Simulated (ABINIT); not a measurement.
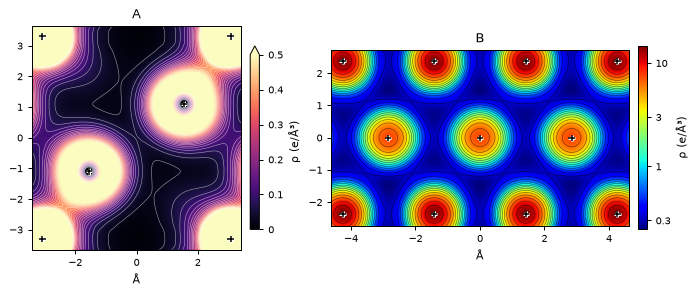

The valence pseudo-density of 2 systems, each on a plane through atoms (crosses mark nuclei in the plane).

Theory: Kohn-Sham DFT of a periodic cell, BLYP, JTH PAW PBE v2.0 (ABINIT).

System 1: SnSe$_{2}$, the (110) plane of the conventional cell. Space group P-3m1; not relaxed (largest force 1.1 eV/Å); computed pressure about 9 GPa in this cell.

```
Sn Se
1.0
     3.81100    0.00000    0.00000
    -1.90550    3.30042    0.00000
     0.00000    0.00000    6.13600
Sn Se
1 2
Direct
  0.00000 0.00000 0.00000
  0.66667 0.33333 0.75100
  0.33333 0.66667 0.24900
```

System 2: NbRh, the (011̄) plane of the conventional cell. Space group P4/mmm; computed pressure about 17 GPa in this cell.

```
CELL_PARAMETERS angstrom
2.84200 0.00000 0.00000
0.00000 2.84200 0.00000
0.00000 0.00000 3.80900
ATOMIC_POSITIONS crystal
Rh 0.50000 0.50000 0.50000
Nb 0.00000 0.00000 0.00000
```

### Match each panel to its system.

Panel A is system 1, SnSe$_{2}$: the plane holds Sn and Se. Sn–Se (2.68 Å): ρ at the midpoint is about 0.41 e/Å³. Panel B is system 2, NbRh: the plane holds Rh and Nb. Nb–Rh (2.77 Å): the density is about 0.33 e/Å³ at the midpoint.

Wall time of the runs: BLYP single point (2 atoms), 38 s; BLYP band structure (3 atoms), 2.9 min. They ran on one thread of Arm Neoverse V1. Launch command: `abinit run.abi > log 2>&1`. The times give a sense of scale, and aren't a controlled comparison. The hosts were shared with other jobs.
